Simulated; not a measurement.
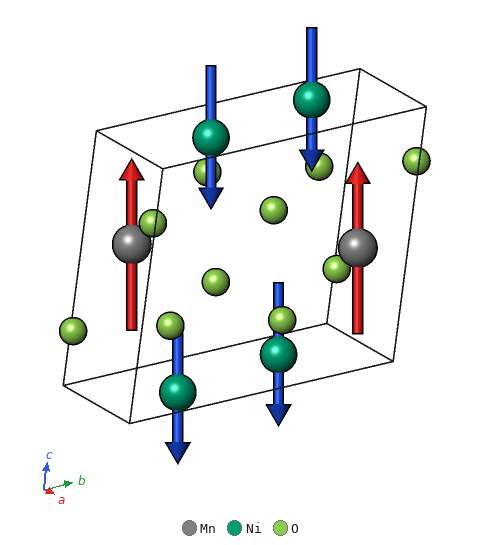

Shown here is a spheres-only view of the crystal, taken slightly off an axis. The cell (the run's own, in a reduced setting) is outlined; an atom on or near a face, edge or corner is repeated at each equivalent position. Arrows are the site magnetic moments above 0.25 μB (those induced on non-metal atoms are left out); longer means larger, and red and blue are up and down (without spin-orbit coupling the axis itself is arbitrary).

This is the state reached for MnNiO3. Computational set-up: DFT PBEsol, scalar-relativistic, plane waves, PAW, plane-wave cutoff 420 eV, k-points about 0.13 Å⁻¹ apart, Gaussian smearing of 0.01 eV, collinear spins.

How are the moments ordered?

Answer. Ferrimagnetic (within this cell). Site moments: 2 Mn +2.1 μB and 2 Ni −1.3 μB. The net spin moment of the whole cell is 2.0 μB, including what lies between the atoms and on sites without an arrow.

It derives from a structure listed in the Materials Project. Earlier steps of the study, as a rule a relaxation of our own, may have changed the cell and positions, so they can lie some per cent off the listed ones. The program was used for an electronic-structure calculation on it.

Cost: the run behind this (10 atoms in its input, 2 SCF iterations) took 42 s (wall time) on 2 threads of AMD EPYC 9R45 (Zen 5), with a peak memory of 2.1 GiB. Launch command: `dft run input.yaml --threads 2 --pin off --max-ram 5120MiB --backend cpu --events-out ev --progress --plain --runs-dir out`. The host was shared, so the time is rough. The program was a development build.
